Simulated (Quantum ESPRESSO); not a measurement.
## A series of single points on TiO$_{2}$

System: TiO$_{2}$ (I4₁/amd, 6 atoms in the cell).
Method: Kohn-Sham DFT of a periodic cell, PBE, GBRV 1.5 PBE, no spin polarisation (Quantum ESPRESSO 7.5).

The 7 runs differ only in the geometry, by an even scaling of the cell at fixed fractional positions. The structure derives from an entry of the Crystallography Open Database.

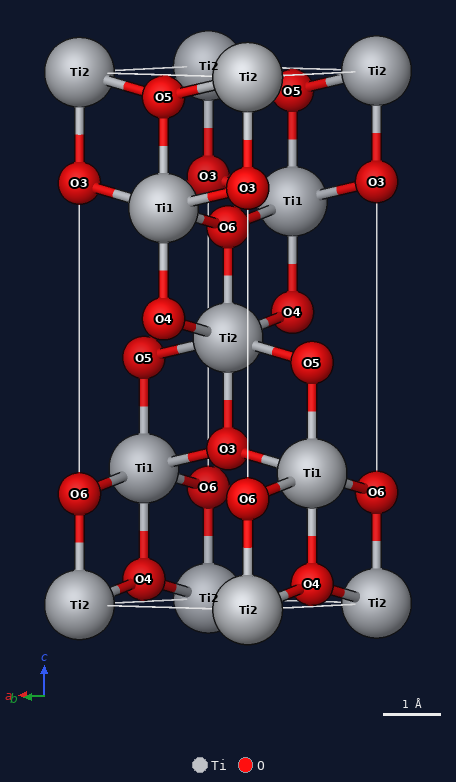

Figure 1. The structure of run 4 (ball-and-stick view of the cell 2 times as large as that of the calculation, set on its symmetry axes, seen at an oblique angle; atoms are numbered from 1 in the order of the input).

### Input of run 4
```
&CONTROL
  calculation = 'scf'
  prefix = 'pwscf'
  outdir = './tmp'
  pseudo_dir = './pseudo'
  tprnfor = .true.
  tstress = .true.
  disk_io = 'nowf'
/
&SYSTEM
  ibrav = 0
  nat = 6
  ntyp = 2
  ecutwfc = 45
  ecutrho = 360
  nbnd = 33
  occupations = 'smearing'
  smearing = 'fd'
  degauss = 0.00367493
/
&ELECTRONS
  conv_thr = 1.2d-09
  electron_maxstep = 120
  mixing_beta = 0.5
/
ATOMIC_SPECIES
Ti    47.8670 ti_pbe_v1.4.uspp.F.UPF
O     15.9990 o_pbe_v1.2.uspp.F.UPF
CELL_PARAMETERS angstrom
  -1.8921000000    1.8921000000    4.7573000000
   1.8921000000   -1.8921000000    4.7573000000
   1.8921000000    1.8921000000   -4.7573000000
ATOMIC_POSITIONS crystal
Ti     0.7500000000    0.2500000000    0.5000000000
Ti     0.0000000000    0.0000000000    0.0000000000
O      0.7919000000    0.7919000000    0.0000000000
O      0.5419000000    0.0419000000    0.5000000000
O      0.9581000000    0.4581000000    0.5000000000
O      0.2081000000    0.2081000000    0.0000000000
K_POINTS automatic
10 10 10 0 0 0
```

Command:
```bash
OMP_NUM_THREADS=1 mpirun -n 2 pw.x -nk 2 -in pw.in > pw.out
```

Run 5 differs from it as follows:
```diff
-  -1.8921000000    1.8921000000    4.7573000000
-   1.8921000000   -1.8921000000    4.7573000000
-   1.8921000000    1.8921000000   -4.7573000000
+  -1.9046308288    1.9046308288    4.7888062162
+   1.9046308288   -1.9046308288    4.7888062162
+   1.9046308288    1.9046308288   -4.7888062162
```

### Results, with one run withheld

| run | volume per atom (Å³) | free energy per atom, from the lowest run given (meV) | pressure (GPa) | gap on the mesh (eV) |
| --- | --- | --- | --- | --- |
| 1 | 10.673 | 60.28 | 21.63 | 2.28 |
| 2 | 10.900 | 33.69 | 15.68 | 2.23 |
| 3 | 11.127 | 15.10 | 10.32 | 2.18 |
| 4 | 11.354 | 3.75 | 5.49 | 2.14 |
| 5 | 11.581 | ? | ? | ? |
| 6 | 11.808 | 0.00 | −2.81 | 2.05 |
| 7 | 12.035 | 6.39 | −6.38 | 2.00 |

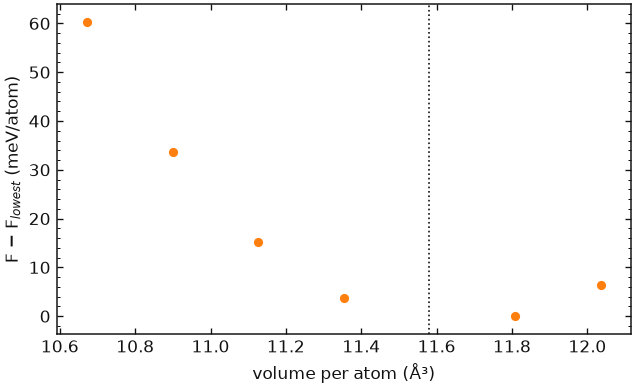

Figure 2. Free energy per atom of the runs given; the dotted line marks run 5.

Estimate the energy of run 5 from the others.

A cubic polynomial in V^(−2/3) (the Birch–Murnaghan form), fitted to the 6 runs given, misses them by at most 0.01 meV per atom. With x = V^(−2/3) − 0.19859 Å⁻², it reads F = 5.8515 + 3593.8 x + 4.4968e+05 x² + 2.3971e+05 x³ (meV per atom). At run 5 it gives −1.07 meV per atom, and the run itself gives −1.07. The slope of the fit gives a pressure −dF/dV of 1.25 GPa there, and the run prints 1.13 GPa. The two needn't agree exactly: the fit is approximate, and the printed stress is taken on a finite basis. The fit has its minimum at 11.651 Å³ per atom, where V d²F/dV² gives 207 GPa. Cell shape and fractional positions are held, so this is the stiffness under even scaling; the relaxed bulk modulus wasn't computed. The gap on the mesh goes, without turning, from 2.28 eV in run 1 to 2.00 eV in run 7; run 5 has 2.09 eV. These are gaps of this functional on this mesh, which can miss the band edges; they aren't the measured gap.

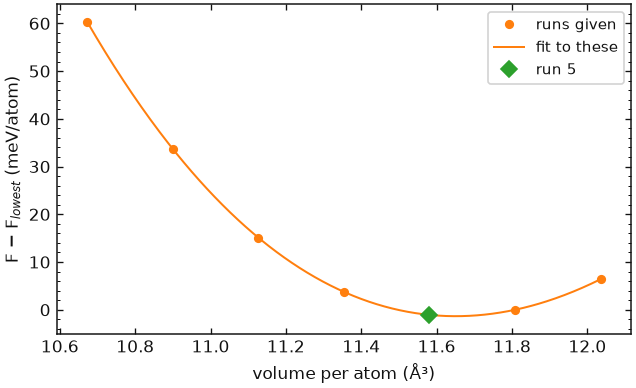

Figure 3. The fit and the withheld run.

### Some lines of the output (run 5)
```
[...]
     number of k points=   102  Fermi-Dirac smearing, width (Ry)=  0.0037
     total energy              =    -367.93408299 Ry
     total energy              =    -367.62468699 Ry
     total energy              =    -368.45108576 Ry
     total energy              =    -368.46136345 Ry
     total energy              =    -368.46465050 Ry
     total energy              =    -368.46479211 Ry
     total energy              =    -368.46479951 Ry
     total energy              =    -368.46480015 Ry
     the Fermi energy is     8.0791 ev
!    total energy              =    -368.46480016 Ry
     The total energy is F=E-TS. E is the sum of the following terms:
     Computing stress (Cartesian axis) and pressure
          total   stress  (Ry/bohr**3)                   (kbar)     P=       11.25
```

Notes on the run: negative rho.

Cost: 7 timed runs behind this (PBE single point; inputs of 6 atoms) needed 74 to 86 s of wall time each (median 85 s), on 2 MPI ranks of Intel Xeon 6975P-C (Granite Rapids). The hosts were shared with other jobs, which can slow a run.
